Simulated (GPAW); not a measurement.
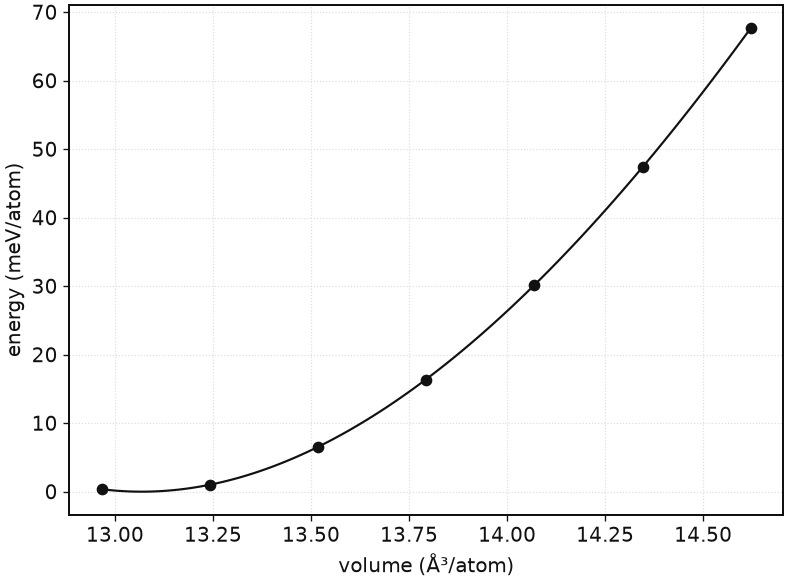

The plot gives the computed energy against volume.

Calculation (GPAW 26.7.0): PAW DFT in plane waves, on a grid or in atomic orbitals, no spin polarisation; energies at scaled volumes of the given cell, shape and fractions fixed, counted from the fit's minimum, third-order Birch-Murnaghan fit. Level: LDA.

> For which of these solids was it computed?
A. Ti₂O, P-3m1 (No. 164)
B. CuI, P4/nmm (No. 129)
C. Cu₃N, Pm-3m (No. 221)

C, Cu₃N: energy from 0.36 meV/atom to 67.67 meV/atom, V0 13.07 Å³/atom, B0 144 GPa. The others give: Ti₂O, energy from 0.04 meV/atom to 28.37 meV/atom, V0 11.57 Å³/atom, B0 214 GPa; CuI, energy from 0.02 meV/atom to 55.90 meV/atom, V0 25.81 Å³/atom, B0 56.3 GPa.

For CuI, limits of the calculation: the fit and the printed pressures don't fully agree, or the minimum lies near the end of the range; shape and atomic fractions are frozen while scaling, which makes layered, chain and framework solids too stiff.

For Ti₂O, limits of the calculation: shape and atomic fractions are frozen while scaling, which makes layered, chain and framework solids too stiff.

Run times: 3 timed runs behind this (LDA equation of state; inputs of 3 to 4 atoms) took 2.8 to 4.9 min of wall time each, on one thread of various AMD EPYC, Arm Neoverse and Intel Xeon processors. The hosts were shared with other jobs.
